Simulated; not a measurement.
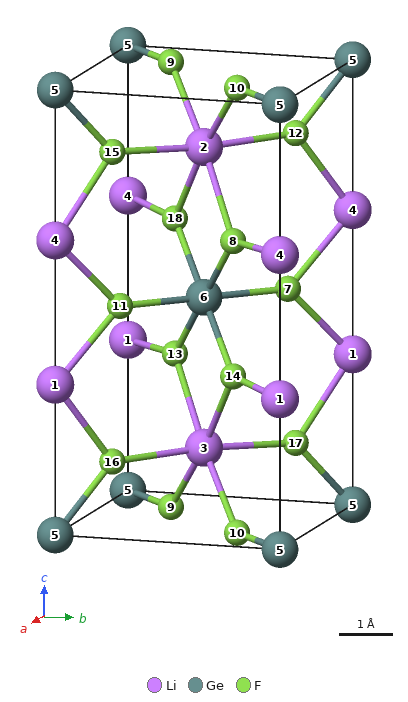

The input geometry (ball-and-stick view of the cell of the calculation, seen slightly off an axis; atoms are numbered from 1 in the order of the input).

Field-gradient calculation of Li$_{2}$GeF$_{6}$ (part 1 of 2)

- system: Li$_{2}$GeF$_{6}$ (18 atoms in the cell)
- method: DFT, PBE, plane waves, PAW, no spin polarisation

The structure derives from a Materials Project entry. Some settings of this run were made unusual or wrong on purpose. Figures and captions count atoms from 1; the log counts them from 0 in places.

## Log
```
Engine: dft, x86_64-unknown-linux-gnu
Pseudopotentials: kind: paw
Pseudopotential: Li, paw, valence charge 3, recommended cutoff 420 eV (normal), Li.paw
Pseudopotential: Ge, paw, valence charge 14, recommended cutoff 420 eV (normal), Ge.paw
Pseudopotential: F, paw, valence charge 7, recommended cutoff 420 eV (normal), F.paw
Functional definition: PBE
  parameter kappa = 0.804
  parameter beta = 0.06672455060314922
  exchange = pbe_x(kappa = kappa, mu = beta*pi^2/3)
  correlation = pbe_c(beta = beta)
Crystal: 18 atoms, lattice volume = 179.637 Å³
Basis set: ecut = 420 eV, 3509 PW (Γ), exchange–correlation on 64×64×120 points (8 copies of the dense FFT grid, shifted against one another)
Bands: 80, of which v1, the nominal top of the filled ones, is band 62 counted from 1 (61 counted from 0)
Symmetry: 16 space group operations
Space group: P42/mnm (ITA 136), of the structure as read, at distance tolerance 5.6e-5 Å
k-points: 12 of 75
Non-local potential: Li, projectors of the file, l = 0: 3, l = 1: 2, l = 2: 1
Non-local potential: Ge, projectors of the file, l = 0: 2, l = 1: 2, l = 2: 3, l = 3: 1
Non-local potential: F, projectors of the file, l = 0: 2, l = 1: 2, l = 2: 1
PAW form: soft (Blöchl's): semilocal exchange-correlation on the pseudo side does not see the compensation charge
PAW one-centre angular grid: Li, 110 points (default); XC on 64 Gauss nodes
PAW one-centre angular grid: Ge, 590 points (default); XC on 64 Gauss nodes
PAW one-centre angular grid: F, 110 points (default); XC on 64 Gauss nodes
Initial density: superposition of atomic densities (neutral atoms: chi_scale 0, normalization atom), corrected by the library's trained network
Initial wavefunctions: pseudopotential atomic-orbital guess
Functional: x = pbe(κ = 0.804, μ = 0.2195149727645171), c = pbe(β = 0.06672455060314922)
SCF iter   1: F=—  HF=-19124.583468 eV  |F-HF|=—  |Δ(HF+E_count)|=         —  Δρ=1.02e-3  dr2=9.05e-4  ethr=1.77e-3  ⟨swp⟩=6.0  Hψ=4040  notcnv=0  defer=19
preconditioner: auto → Resta (q_TF=auto, 2.565 Å⁻¹)  ε∞=2.7  [insulator: Δε(μ)=6.243 eV  Ē_g=22.595 eV  σ=0.020 eV  W_gap=1.00  n_scr=46 (ndim 1)  ℏωp=29.8 eV  f_vac=0.082  D(μ)=0.00/eV (n_scr^D=0)  ε∞_Penn≈2.7]
SCF iter   2: F=—  HF=-19124.583288 eV  |F-HF|=—  |Δ(HF+E_count)|=   1.80e-4  Δρ=9.73e-4  dr2=8.77e-4  ethr=7.30e-7  ⟨swp⟩=2.3  Hψ=1436  notcnv=0  defer=95
SCF iter   3: F=—  HF=-19124.583292 eV  |F-HF|=—  |Δ(HF+E_count)|=   4.14e-6  Δρ=9.73e-4  dr2=8.78e-4  ethr=7.08e-7  ⟨swp⟩=1.0  Hψ=821  notcnv=0  defer=95
SCF iter   4: F=—  HF=-19124.583293 eV  |F-HF|=—  |Δ(HF+E_count)|=   8.00e-7  Δρ=9.72e-4  dr2=8.77e-4  ethr=7.08e-7  ⟨swp⟩=1.0  Hψ=821  notcnv=0  defer=95
SCF iter   5: F=—  HF=-19124.583295 eV  |F-HF|=—  |Δ(HF+E_count)|=   2.51e-6  Δρ=9.71e-4  dr2=8.75e-4  ethr=7.07e-7  ⟨swp⟩=1.0  Hψ=821  notcnv=0  defer=95
SCF iter   6: F=—  HF=-19124.583298 eV  |F-HF|=—  |Δ(HF+E_count)|=   3.11e-6  Δρ=9.70e-4  dr2=8.74e-4  ethr=7.06e-7  ⟨swp⟩=1.0  Hψ=821  notcnv=0  defer=95
SCF iter   7: F=—  HF=-19124.583299 eV  |F-HF|=—  |Δ(HF+E_count)|=   1.04e-6  Δρ=9.69e-4  dr2=8.72e-4  ethr=7.05e-7  ⟨swp⟩=1.0  Hψ=821  notcnv=0  defer=95
SCF iter   8: F=—  HF=-19124.583303 eV  |F-HF|=—  |Δ(HF+E_count)|=   3.18e-6  Δρ=9.68e-4  dr2=8.71e-4  ethr=7.03e-7  ⟨swp⟩=1.0  Hψ=821  notcnv=0  defer=95
SCF iter   9: F=—  HF=-19124.583304 eV  |F-HF|=—  |Δ(HF+E_count)|=   1.11e-6  Δρ=9.67e-4  dr2=8.69e-4  ethr=7.02e-7  ⟨swp⟩=1.0  Hψ=821  notcnv=0  defer=95
SCF iter  10: F=—  HF=-19124.583306 eV  |F-HF|=—  |Δ(HF+E_count)|=   2.37e-6  Δρ=9.66e-4  dr2=8.67e-4  ethr=7.01e-7  ⟨swp⟩=1.0  Hψ=821  notcnv=0  defer=95
SCF iter  11: F=—  HF=-19124.583309 eV  |F-HF|=—  |Δ(HF+E_count)|=   3.10e-6  Δρ=9.65e-4  dr2=8.66e-4  ethr=7.00e-7  ⟨swp⟩=1.0  Hψ=821  notcnv=0  defer=95
SCF iter  12: F=—  HF=-19124.583310 eV  |F-HF|=—  |Δ(HF+E_count)|=   1.01e-6  Δρ=9.64e-4  dr2=8.64e-4  ethr=6.98e-7  ⟨swp⟩=1.0  Hψ=821  notcnv=0  defer=95
SCF iter  13: F=—  HF=-19124.583320 eV  |F-HF|=—  |Δ(HF+E_count)|=   9.59e-6  Δρ=9.63e-4  dr2=8.63e-4  ethr=6.97e-7  ⟨swp⟩=1.0  Hψ=821  notcnv=0  defer=95
SCF iter  14: F=—  HF=-19124.583324 eV  |F-HF|=—  |Δ(HF+E_count)|=   4.77e-6  Δρ=9.63e-4  dr2=8.61e-4  ethr=6.96e-7  ⟨swp⟩=1.0  Hψ=821  notcnv=0  defer=95
SCF iter  15: F=—  HF=-19124.583328 eV  |F-HF|=—  |Δ(HF+E_count)|=   3.76e-6  Δρ=9.62e-4  dr2=8.60e-4  ethr=6.95e-7  ⟨swp⟩=1.0  Hψ=821  notcnv=0  defer=95
SCF iter  16: F=—  HF=-19124.583329 eV  |F-HF|=—  |Δ(HF+E_count)|=   1.18e-6  Δρ=9.61e-4  dr2=8.58e-4  ethr=6.93e-7  ⟨swp⟩=1.0  Hψ=821  notcnv=0  defer=95
SCF iter  17: F=—  HF=-19124.583330 eV  |F-HF|=—  |Δ(HF+E_count)|=   5.53e-7  Δρ=9.60e-4  dr2=8.57e-4  ethr=6.92e-7  ⟨swp⟩=1.0  Hψ=821  notcnv=0  defer=95
SCF iter  18: F=—  HF=-19124.583331 eV  |F-HF|=—  |Δ(HF+E_count)|=   1.11e-6  Δρ=9.59e-4  dr2=8.55e-4  ethr=6.91e-7  ⟨swp⟩=1.0  Hψ=821  notcnv=0  defer=95
SCF iter  19: F=—  HF=-19124.583331 eV  |F-HF|=—  |Δ(HF+E_count)|=   2.08e-7  Δρ=9.58e-4  dr2=8.54e-4  ethr=6.90e-7  ⟨swp⟩=1.0  Hψ=821  notcnv=0  defer=95
SCF iter  20: F=—  HF=-19124.583332 eV  |F-HF|=—  |Δ(HF+E_count)|=   1.20e-6  Δρ=9.57e-4  dr2=8.52e-4  ethr=6.88e-7  ⟨swp⟩=1.0  Hψ=821  notcnv=0  defer=95
SCF iter  21: F=—  HF=-19124.583335 eV  |F-HF|=—  |Δ(HF+E_count)|=   2.52e-6  Δρ=9.56e-4  dr2=8.51e-4  ethr=6.87e-7  ⟨swp⟩=1.0  Hψ=821  notcnv=0  defer=95
SCF iter  22: F=—  HF=-19124.583337 eV  |F-HF|=—  |Δ(HF+E_count)|=   1.87e-6  Δρ=9.55e-4  dr2=8.49e-4  ethr=6.86e-7  ⟨swp⟩=1.0  Hψ=821  notcnv=0  defer=95
SCF iter  23: F=—  HF=-19124.583339 eV  |F-HF|=—  |Δ(HF+E_count)|=   2.53e-6  Δρ=9.54e-4  dr2=8.48e-4  ethr=6.85e-7  ⟨swp⟩=1.0  Hψ=821  notcnv=0  defer=95
SCF iter  24: F=—  HF=-19124.583344 eV  |F-HF|=—  |Δ(HF+E_count)|=   4.22e-6  Δρ=9.53e-4  dr2=8.46e-4  ethr=6.84e-7  ⟨swp⟩=1.0  Hψ=821  notcnv=0  defer=95
SCF iter  25: F=—  HF=-19124.583348 eV  |F-HF|=—  |Δ(HF+E_count)|=   4.48e-6  Δρ=9.52e-4  dr2=8.45e-4  ethr=6.82e-7  ⟨swp⟩=1.0  Hψ=821  notcnv=0  defer=95
SCF iter  26: F=—  HF=-19124.583350 eV  |F-HF|=—  |Δ(HF+E_count)|=   2.07e-6  Δρ=9.51e-4  dr2=8.43e-4  ethr=6.81e-7  ⟨swp⟩=1.0  Hψ=821  notcnv=0  defer=95
SCF iter  27: F=—  HF=-19124.583351 eV  |F-HF|=—  |Δ(HF+E_count)|=   8.95e-7  Δρ=9.50e-4  dr2=8.42e-4  ethr=6.80e-7  ⟨swp⟩=1.0  Hψ=821  notcnv=0  defer=95
SCF iter  28: F=—  HF=-19124.583352 eV  |F-HF|=—  |Δ(HF+E_count)|=   1.40e-6  Δρ=9.49e-4  dr2=8.40e-4  ethr=6.79e-7  ⟨swp⟩=1.0  Hψ=821  notcnv=0  defer=95
SCF iter  29: F=—  HF=-19124.583355 eV  |F-HF|=—  |Δ(HF+E_count)|=   2.47e-6  Δρ=9.48e-4  dr2=8.39e-4  ethr=6.78e-7  ⟨swp⟩=1.0  Hψ=821  notcnv=0  defer=95
SCF iter  30: F=—  HF=-19124.583357 eV  |F-HF|=—  |Δ(HF+E_count)|=   2.55e-6  Δρ=9.47e-4  dr2=8.37e-4  ethr=6.76e-7  ⟨swp⟩=1.0  Hψ=821  notcnv=0  defer=95
SCF iter  31: F=—  HF=-19124.583706 eV  |F-HF|=—  |Δ(HF+E_count)|=   3.49e-4  Δρ=9.48e-4  dr2=8.40e-4  ethr=6.75e-7  ⟨swp⟩=8.2  Hψ=3180  notcnv=0
Mixer restart at iter 31: flushing history
iteration 31: the SCF's residuals had fallen too slowly under its mixing. It goes on by minimising its free energy, and can end on another state than longer mixing would; under `scf.algorithm: density_mixing` no SCF does so, but by `scf.convergence.dm_fallback`
SCF iter  32: F=—  HF=-19124.585231 eV  |F-HF|=—  |Δ(HF+E_count)|=   1.52e-3  Δρ=3.70e-4  dr2=1.51e-4  ethr=6.75e-7  ⟨swp⟩=5.7  Hψ=6083  notcnv=0
SCF iter  33: F=—  HF=-19124.585176 eV  |F-HF|=—  |Δ(HF+E_count)|=   5.54e-5  Δρ=7.14e-5  dr2=4.10e-6  ethr=1.21e-7  ⟨swp⟩=4.4  Hψ=3281  notcnv=0
SCF iter  34: F=—  HF=-19124.585174 eV  |F-HF|=—  |Δ(HF+E_count)|=   1.09e-6  Δρ=9.06e-6  dr2=7.23e-8  ethr=8.06e-11  ⟨swp⟩=4.0  Hψ=3628  notcnv=0
SCF iter  35: F=-19124.585174 eV  HF=-19124.585174 eV  |F-HF|=2.30e-9  |Δ(HF+E_count)|=   2.23e-8  Δρ=1.43e-6  dr2=2.13e-9  ethr=5.83e-11  ⟨swp⟩=1.4  Hψ=2922  notcnv=0
SCF iter  36: F=-19124.585174 eV  HF=-19124.585174 eV  |F-HF|=2.29e-9  |Δ(HF+E_count)|=    0.00e0  Δρ=1.44e-6  dr2=2.13e-9  ethr=1.72e-12  ⟨swp⟩=1.0  Hψ=2712  notcnv=0
SCF 1 converged in 36 iterations: F = -19124.585174 eV  dr2 = 2.13e-9
  greatest PAW one-centre occupation: 1.000 electrons in one spin orbital (limit 2), on the Li atom at site 3 (counted from 0), in its partial waves of l = 0
```

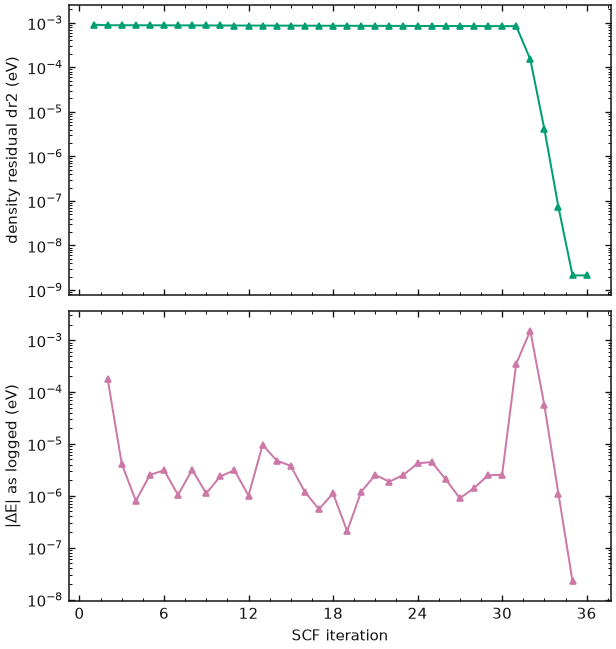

Convergence of the self-consistent field: density residual dr2 and size of the energy change against the SCF iteration. The residual lingers near 9 × 10⁻⁴ from about step 1 to 31 before it falls again.

```
SCF converged after 36 iterations
Free energy (F): -19124.585174 eV
Harris-Foulkes:  -19124.585174 eV  (|F-HF|=2.29e-9)
Internal energy: -19124.585174 eV  (E = F + TS)
E sigma→0 (E₀):  -19124.585174 eV
Fermi energy:    4.858120 eV
--- Per-component energies (eV) ---
  E_band       = -1203.921556
  E_kinetic    = 2802.547997
  E_local      = -13056.741346  (includes V_loc(G=0)·N_el)
  E_nonlocal   = 1604.816340
  E_hartree    = 5180.548395
  E_xc         = -1151.896231
  E_vxc        = -1413.355466  (∫ρ·V_xc dr)
  E_paw        = -6551.155578  (= ΣΔE_a)
  E_vpaw       = -1502.306371  (= ΣTr[D̂ρ^β])
  E_aug_tail   = 0.025374  (compensation charges beyond the density's cutoff)
  E_ewald      = -7952.730125
  E_smearing   = -0.000000  (= −TS)
  E_closure    = -0.000000  (closes the sum)
  Σ components = -19124.585174   (vs F -19124.585174, Δ=0.00e0)
--- Forces (eV/Å), atoms counted from 1 ---
  atom   1  Li     0.00000000    -0.00000000    -0.00038103
  atom   2  Li     0.00000000     0.00000000    -0.00038103
  atom   3  Li     0.00000000     0.00000000     0.00038103
  atom   4  Li     0.00000000    -0.00000000     0.00038103
  atom   5  Ge     0.00000000    -0.00000000     0.00000000
  atom   6  Ge     0.00000000     0.00000000     0.00000000
  atom   7  F     -0.20148830     0.20148830     0.00000000
  atom   8  F      0.13161056     0.13161056     0.24107176
  atom   9  F      0.20148830     0.20148830     0.00000000
  atom  10  F     -0.20148830    -0.20148830     0.00000000
  atom  11  F      0.20148830    -0.20148830     0.00000000
  atom  12  F      0.13161056    -0.13161056    -0.24107176
  atom  13  F     -0.13161056    -0.13161056    -0.24107176
  atom  14  F      0.13161056     0.13161056    -0.24107176
  atom  15  F     -0.13161056     0.13161056    -0.24107176
  atom  16  F     -0.13161056     0.13161056     0.24107176
  atom  17  F      0.13161056    -0.13161056     0.24107176
  atom  18  F     -0.13161056    -0.13161056     0.24107176
  max |Σ_I F_I| component: 1.39e-16 eV/Å
--- Stress (GPa, compression-positive) ---
        6.328523       0.000000       0.000000
        0.000000       6.328523       0.000000
        0.000000       0.000000       6.604944
  P = ⅓ Tr σ = 6.4207 GPa (64.207 kbar)
```

Run times: of two timed runs behind this (inputs of 18 atoms), the shorter took 18 s of wall time and the longer 66 s, on one thread of Intel Xeon Platinum 8259CL (Skylake/Cascade Lake). Launch command: `dft run input.yaml --threads 1 --pin off --max-ram 2560MiB --backend cpu --events-out ev --progress --plain --runs-dir out`. The hosts were shared with other jobs. The program was a development build.
